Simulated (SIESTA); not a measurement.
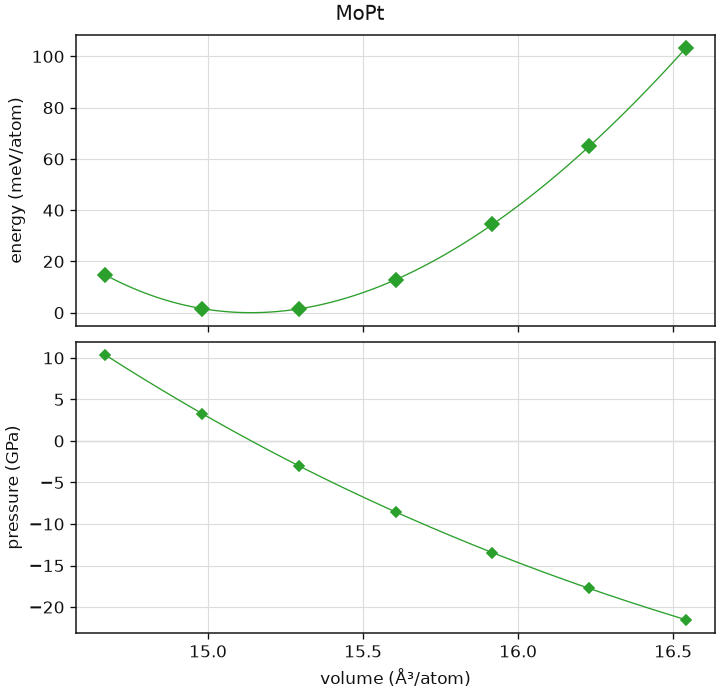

Plotted: energy and pressure against volume for MoPt, space group P-6m2 (No. 187).

Cell as given: a = 2.821 Å, b = 2.821 Å, c = 4.527 Å, α = 90.00°, β = 90.00°, γ = 120.00°; 2 atoms.

How it was computed, with SIESTA 5.4.2: DFT in numerical atomic orbitals with pseudopotentials, no spin polarisation; energies at scaled volumes of the given cell, shape and fractions fixed, counted from the fit's minimum, third-order Birch-Murnaghan fit. Level: PBEsol.

```csv
setting,value
k mesh,11×11×6
occupations,Fermi–Dirac
smearing width,0.05 eV
potentials,"PseudoDojo 0.4 standard, converted to PSML, two zetas on semicore shells"
program settings,"basis DZP, mesh cutoff 800 Ry"
```

Tabulate the plotted points.

```json
{"volume (Å³/atom)": "14.67", "energy (meV/atom)": "15", "pressure (GPa)": "10.35"}
{"volume (Å³/atom)": "14.98", "energy (meV/atom)": "2", "pressure (GPa)": "3.29"}
{"volume (Å³/atom)": "15.29", "energy (meV/atom)": "1", "pressure (GPa)": "-3.00"}
{"volume (Å³/atom)": "15.61", "energy (meV/atom)": "13", "pressure (GPa)": "-8.55"}
{"volume (Å³/atom)": "15.92", "energy (meV/atom)": "34", "pressure (GPa)": "-13.45"}
{"volume (Å³/atom)": "16.23", "energy (meV/atom)": "65", "pressure (GPa)": "-17.76"}
{"volume (Å³/atom)": "16.54", "energy (meV/atom)": "103", "pressure (GPa)": "-21.53"}
```

Note: mulliken charges of long orbitals; short basis over semicore shells; spin-orbit coupling left out, heavy elements; the atomic fractions, and in a volume scan the shape, are frozen while scaling, which makes layered, chain and framework solids too stiff.

The PBEsol equation of state behind this (2 atoms in its input) needed 8.9 min (wall time) on one thread of Intel Xeon 6975P-C (Granite Rapids). The host was shared with other jobs.
